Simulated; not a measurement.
Mg$_{16}$CO$_{17}$ (slab)

```xyz
34
Lattice="6.0156 0.0000 0.0000 0.0000 6.0156 0.0000 0.0000 0.0000 26.5306" Properties=species:S:1:pos:R:3 pbc="T T T"
Mg    1.5039    1.5039    8.5001
Mg    1.5039    4.5117    8.5001
Mg    4.5117    1.5039    8.5001
Mg    4.5117    4.5117    8.5001
O     3.0078    3.0078    8.5001
O     3.0078    0.0000    8.5001
O     0.0000    3.0078    8.5001
O     0.0000    0.0000    8.5001
Mg    3.0078    3.0078   10.6268
Mg    3.0078    0.0000   10.6268
Mg    0.0000    3.0078   10.6268
Mg    0.0000    0.0000   10.6268
O     4.5117    4.5117   10.6268
O     4.5117    1.5039   10.6268
O     1.5039    4.5117   10.6268
O     1.5039    1.5039   10.6268
Mg    4.5125    4.5117   12.7585
Mg    4.5120    1.5039   12.7577
Mg    1.5031    4.5117   12.7585
Mg    1.5036    1.5039   12.7577
O     0.0000    6.0152   12.7514
O     0.0000    3.0082   12.7514
O     3.0078    6.0147   12.7498
O     3.0078    3.0087   12.7498
Mg    0.0000    0.0021   14.8606
Mg    0.0000    3.0057   14.8606
Mg    3.0078    0.0004   14.8531
Mg    3.0078    3.0075   14.8531
O     1.5057    1.5039   14.9017
O     1.5040    4.5117   14.9094
O     4.5100    1.5039   14.9017
O     4.5117    4.5117   14.9094
C     0.0000    1.5039   18.6932
O     0.0000    1.5039   19.8284
```

Relaxed with some atoms or directions held in place (force components of up to 0.4 eV/Å remain).

Theory: DFT PBE, scalar-relativistic, plane waves, PAW.

**What will maps of the valence pseudo-density and electron localisation function show?**

C–O (1.14 Å): ρ is about 4.2 e/Å³ halfway; the ELF peaks at about 0.85 between the atoms (inside overlapping PAW spheres, so only a guide); a short, multiple covalent bond.
Mg–O (2.13 Å): ρ is about 0.32 e/Å³ halfway; the ELF peaks at about 0.85 in the valence shell of O, 0.6 Å from its nucleus, and is about 0.35 at the midpoint: a largely ionic contact.
Mg–O (2.14 Å): ρ at the midpoint is about 0.32 e/Å³; the ELF peaks at about 0.85 in the valence shell of O, 0.6 Å from its nucleus, and is about 0.35 at the midpoint: an ionic contact with no shared pair.

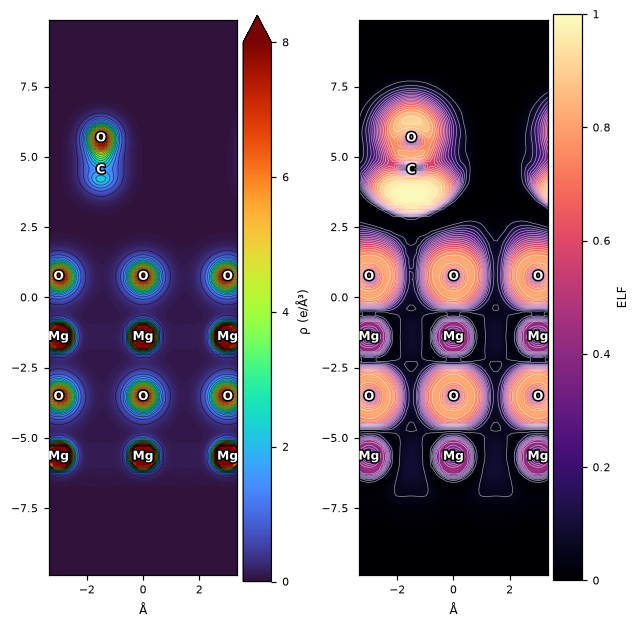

Computed valence pseudo-density and electron localisation function on the (010) plane of the calculation cell, a cut from vacuum to vacuum, in this order. 

In a PAW calculation such maps are meaningful between the atoms, not at the nuclei.

The PBE relaxation behind this (34 atoms in its input) took 39 min on 4 threads of AMD EPYC (Zen 3), with a peak memory of 3.4 GiB. The command was `dft run input.yaml --threads 4 --pin off --max-ram 10240MiB --backend cpu --events-out ev --progress --plain --runs-dir out`. The host was shared, so the time is rough. The program was a development build.
